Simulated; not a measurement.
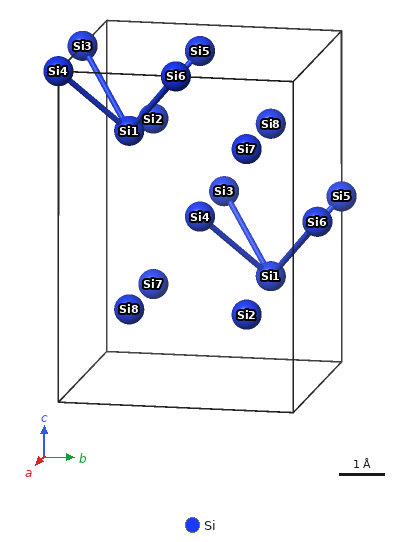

*The structure (ball-and-stick view of the cell 2 times as large as that of the calculation, set on its symmetry axes, seen slightly off an axis; atoms are numbered from 1 in the order of the input).*

## Single-point calculation, with input and output: Si

Si (I4mm, 8 atoms in the cell), computed with DFT, PBE, dispersion d3bj, plane waves, PAW, no spin polarisation.

The structure derives from a Materials Project entry. Some settings of this run were made unusual or wrong on purpose. Figures and captions count atoms from 1; the log counts them from 0 in places.

**Input file**
```yaml
crystal:
  lattice:
    - [0.0, 3.8010408856, -3.8010408856]
    - [-3.8010408856, 0.0, -3.8010408856]
    - [-3.8010408856, 3.8010408856, 0.0]
  atoms:
    - { symbol: Si, position: [0.4605371254, 0.5394628746, 0.0394628746] }
    - { symbol: Si, position: [0.0, 0.5, 0.0] }
    - { symbol: Si, position: [0.5, 0.0, 0.0] }
    - { symbol: Si, position: [0.0, 0.0, 0.0] }
    - { symbol: Si, position: [0.5, 0.5, 0.5] }
    - { symbol: Si, position: [0.0, 0.5, 0.5] }
    - { symbol: Si, position: [0.5, 0.0, 0.5] }
    - { symbol: Si, position: [0.0, 0.0, 0.5] }
basis:
  ecutwfc: 420
kpoints:
  mp_grid: { grid: [1, 1, 1] }
hamiltonian:
  xc: pbe
  dispersion: d3bj
scf:
  occupations: { method: gaussian, width: 0.15 }
  max_iter: 75
output:
  forces: true
  eigenvalues: true
  stress: true
```

Command:
```bash
dft run input.yaml --threads 2 --pin off --max-ram 5120MiB --backend cpu --events-out ev --progress --plain --runs-dir out
```

**What the program printed**
```
Engine: dft, x86_64-unknown-linux-gnu
Pseudopotentials: kind: paw
Pseudopotential: Si, paw, valence charge 4, recommended cutoff 420 eV (normal), Si.paw
Functional definition: PBE
  parameter kappa = 0.804
  parameter beta = 0.06672455060314922
  exchange = pbe_x(kappa = kappa, mu = beta*pi^2/3)
  correlation = pbe_c(beta = beta)
Crystal: 8 atoms, lattice volume = 109.834 Å³
Basis set: ecut = 420 eV, 2109 PW (Γ), exchange–correlation on 72×72×72 points (8 copies of the dense FFT grid, shifted against one another)
Bands: 24, of which v1, the nominal top of the filled ones, is band 16 counted from 1 (15 counted from 0)
Symmetry: 8 space group operations
Space group: I4mm (ITA 107), of the structure as read, at distance tolerance 4.8e-5 Å
k-points: 1
Non-local potential: Si, projectors of the file, l = 0: 2, l = 1: 2, l = 2: 2
PAW form: soft (Blöchl's): semilocal exchange-correlation on the pseudo side does not see the compensation charge
PAW one-centre angular grid: Si, 110 points (default); XC on 64 Gauss nodes
Initial density: superposition of atomic densities (neutral atoms: chi_scale 0, normalization atom), corrected by the library's trained network
Initial wavefunctions: pseudopotential atomic-orbital guess
Functional: x = pbe(κ = 0.804, μ = 0.2195149727645171), c = pbe(β = 0.06672455060314922)
SCF iter   1: F=—  HF=-5102.013262 eV  |F-HF|=—  |Δ(HF+E_count)|=         —  Δρ=1.21e-2  dr2=2.32e-1  ethr=1.77e-3  ⟨swp⟩=14.0  Hψ=190  notcnv=0
preconditioner: auto → none  [insulator: Δε(μ)=7.492 eV  Ē_g=10.709 eV  σ=0.150 eV  W_gap=0.55  n_scr=14 (ndim 8)  ℏωp=20.0 eV  f_vac=0.000  D(μ)=18.81/eV (n_scr^D=330)  ε∞_Penn≈4.5]
SCF iter   2: F=—  HF=-5101.962249 eV  |F-HF|=—  |Δ(HF+E_count)|=   5.10e-2  Δρ=4.68e-3  dr2=2.35e-2  ethr=7.24e-4  ⟨swp⟩=2.0  Hψ=40  notcnv=0
SCF iter   3: F=—  HF=-5101.959043 eV  |F-HF|=—  |Δ(HF+E_count)|=   3.21e-3  Δρ=2.33e-3  dr2=5.69e-3  ethr=7.36e-5  ⟨swp⟩=2.0  Hψ=44  notcnv=0
SCF iter   4: F=—  HF=-5101.958599 eV  |F-HF|=—  |Δ(HF+E_count)|=   4.44e-4  Δρ=4.50e-4  dr2=2.97e-4  ethr=1.78e-5  ⟨swp⟩=2.0  Hψ=35  notcnv=0
SCF iter   5: F=—  HF=-5101.958552 eV  |F-HF|=—  |Δ(HF+E_count)|=   4.76e-5  Δρ=1.69e-4  dr2=5.12e-5  ethr=9.28e-7  ⟨swp⟩=2.0  Hψ=37  notcnv=0
SCF iter   6: F=—  HF=-5101.958476 eV  |F-HF|=—  |Δ(HF+E_count)|=   7.56e-5  Δρ=6.60e-5  dr2=5.87e-6  ethr=1.60e-7  ⟨swp⟩=2.0  Hψ=45  notcnv=0
SCF iter   7: F=—  HF=-5101.958475 eV  |F-HF|=—  |Δ(HF+E_count)|=   8.89e-7  Δρ=1.84e-5  dr2=5.01e-7  ethr=1.83e-8  ⟨swp⟩=3.0  Hψ=36  notcnv=0
SCF iter   8: F=-5101.958475 eV  HF=-5101.958475 eV  |F-HF|=7.65e-9  |Δ(HF+E_count)|=   8.26e-8  Δρ=4.18e-6  dr2=1.85e-8  ethr=3.13e-10  ⟨swp⟩=5.0  Hψ=99  notcnv=0
SCF 1 converged in 8 iterations: F = -5101.958475 eV  dr2 = 1.85e-8
  greatest PAW one-centre occupation: 0.718 electrons in one spin orbital (limit 2), on the Si atom at site 7 (counted from 0), in its partial waves of l = 0
SCF converged after 8 iterations
Free energy (F): -5101.958475 eV
Harris-Foulkes:  -5101.958475 eV  (|F-HF|=7.65e-9)
Internal energy: -5101.734101 eV  (E = F + TS)
E sigma→0 (E₀):  -5101.846288 eV
Entropy (-TS):   -0.224375 eV (-28.047 meV/atom)
Fermi energy:    14.613173 eV
--- Per-component energies (eV) ---
  E_band       = 161.309565
  E_kinetic    = 319.905335
  E_local      = 29.506292  (includes V_loc(G=0)·N_el)
  E_nonlocal   = 207.720598
  E_hartree    = 4.307128
  E_xc         = -454.186294
  E_vxc        = -390.199585  (∫ρ·V_xc dr)
  E_paw        = -4096.499379  (= ΣΔE_a)
  E_vpaw       = -14.237608  (= ΣTr[D̂ρ^β])
  E_aug_tail   = 0.000062  (compensation charges beyond the density's cutoff)
  E_ewald      = -1108.867576
  E_disp       = -3.620266  (pairwise vdW)
  E_smearing   = -0.224375  (= −TS)
  E_closure    = 0.000000  (closes the sum)
  Σ components = -5101.958475   (vs F -5101.958475, Δ=0.00e0)
--- Forces (eV/Å), atoms counted from 1 ---
  atom   1  Si     1.19858883    -0.00000000     0.00000000
  atom   2  Si     1.29484474     0.00000000    -0.00000000
  atom   3  Si    -0.43906819    -0.00000000    -1.49477375
  atom   4  Si    -0.43906819    -1.49477375     0.00000000
  atom   5  Si    -0.43906819     1.49477375     0.00000000
  atom   6  Si    -0.43906819    -0.00000000     1.49477375
  atom   7  Si     1.29484474     0.00000000     0.00000000
  atom   8  Si    -2.03200359    -0.00000000     0.00000000
  max |Σ_I F_I| component: 1.96e-6 eV/Å
--- Stress (GPa, compression-positive) ---
      -34.588611       0.000000       0.000000
        0.000000       3.638982       0.000000
       -0.000000       0.000000       3.638982
  P = ⅓ Tr σ = -9.1035 GPa (-91.035 kbar)
--- Band table (eV) ---
  k-point 0: bands = ["-3.5502", "3.2925", "3.4556", "3.4556", "3.7042", "4.1517", "4.2425", "4.2983", "4.2983", "5.8862", "5.8862", "5.9204", "6.9103", "6.9231", "7.1291", "14.6308", "14.6308", "14.7569", "14.8395", "14.8395", "14.8551", "15.7255", "15.8226", "15.8226"]
```

**What the run reported**

| quantity | value |
| --- | --- |
| outcome | converged |
| space group (tolerance 0.01 Å) | I4mm (107) |
| electrons treated | 32 |
| free energy | −5101.9585 eV |
| Fermi energy | 14.613 eV |
| gap on the k-point mesh | none (metallic) |
| pressure | −9.10 GPa |
| largest force (length of the vector) | 2.032 eV/Å |
| hardware | 2 threads of Intel Xeon @ 2.70GHz, 189 GiB of memory available, shared host |
| wall time | 0.54 s (CPU time 0.79 s) |
| peak memory | 0.3 GiB |

**Diagnosis**

This input holds a deliberate fault: one k-point for a small cell (`kpoints.mp_grid.grid`). One point cannot sample the zone of a small cell. The run converged all the same; its numbers are those of the faulty input and shouldn't be used.
